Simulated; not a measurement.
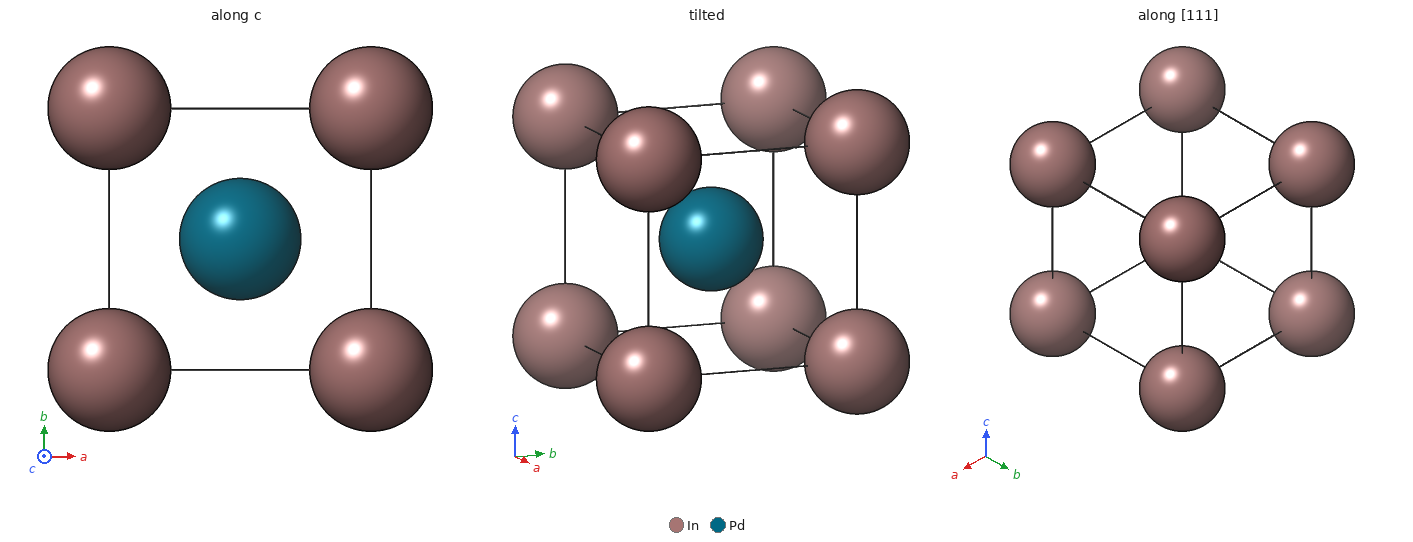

Figure: spheres-only view along the c axis, slightly off an axis and along [111]. Atoms at the boundary of the conventional unit cell (the box) are drawn once for each face, edge or corner they touch.

Question: Determine the stoichiometry.

Answer: InPd. The cell holds 1 In, 1 Pd, counting shared atoms by their share.

Question: What kind of lattice is this?

Answer: Primitive cubic.

Question: Give the space group.

Answer: Pm-3m (No. 221), with In on 1a and Pd on 1b.

Question: Name the structure type.

Answer: Caesium chloride (CsCl, B2) type.

Source of the structure: a structure listed in the Materials Project. Earlier steps of the study may have refined or changed the cell and positions. It was the input of a calculation with the program.

At this level of theory the cell isn't at rest (stretched, at -7 GPa), so its distances can differ from those at equilibrium, the more so the softer the solid.

Time and hardware: the run behind this (2 atoms in its input) took 5.6 s on one thread of Arm Neoverse V1, with a peak memory of 0.33 GiB. The host was shared, and the program was a development build.
